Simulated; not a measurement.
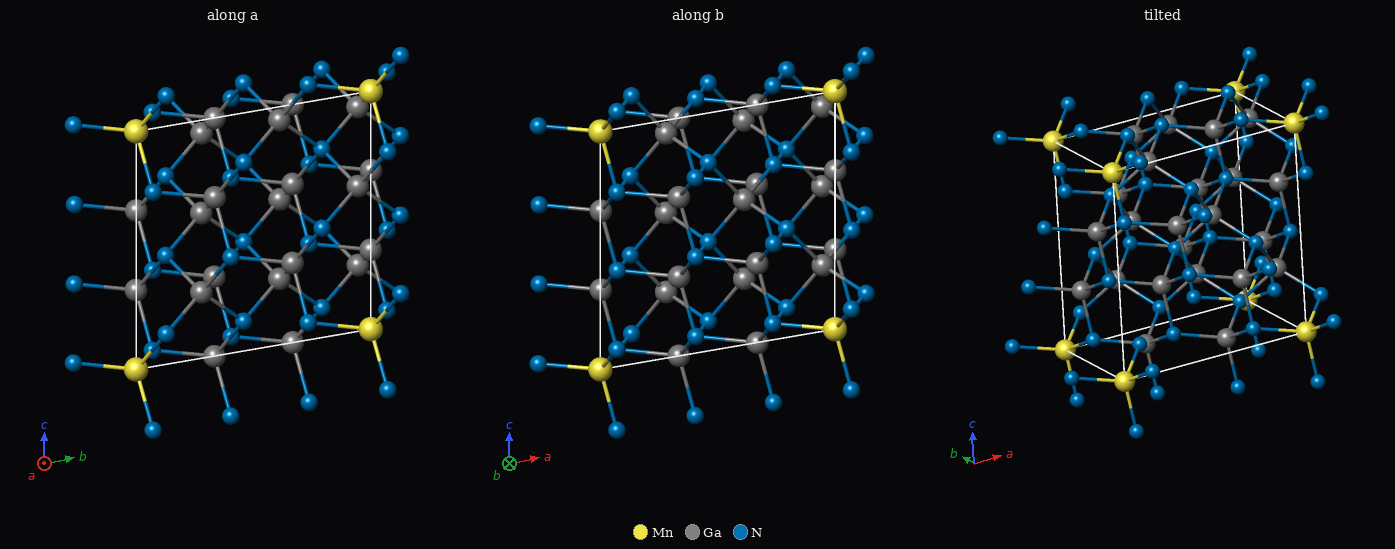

The crystal in a ball-and-stick representation, seen along the a axis, along the b axis and slightly off an axis. The edges of the simulation cell are marked. Some neighbours outside the box are added.

Cell parameters: a = 7.567 Å, b = 7.567 Å, c = 7.567 Å, α = 78.24°, β = 78.24°, γ = 78.24°.

The composition is MnGa₁₇N₁₈.

Question: What lies around Mn?

Answer: Each Mn has four N in a tetrahedral arrangement at about 2.0 Å.

Question: What are the neighbours of Ga?

Answer: Each Ga has four N in a tetrahedral arrangement at about 1.9 Å.

Question: Describe the bonded network.

Answer: The bonds build a three-dimensional framework.

Source of the structure: a structure listed in the Materials Project, repeated into a supercell with a point defect put in. The atoms were relaxed in a fixed cell with DFT r2SCAN, scalar-relativistic, plane waves, PAW.

Run time: the r2SCAN relaxation behind this (36 atoms in its input) took 11 min (wall time) on 8 threads of Intel Xeon at 2.5 GHz (Skylake/Cascade Lake), with a peak memory of 4.3 GiB. The host was shared with other jobs. The program was a development build.
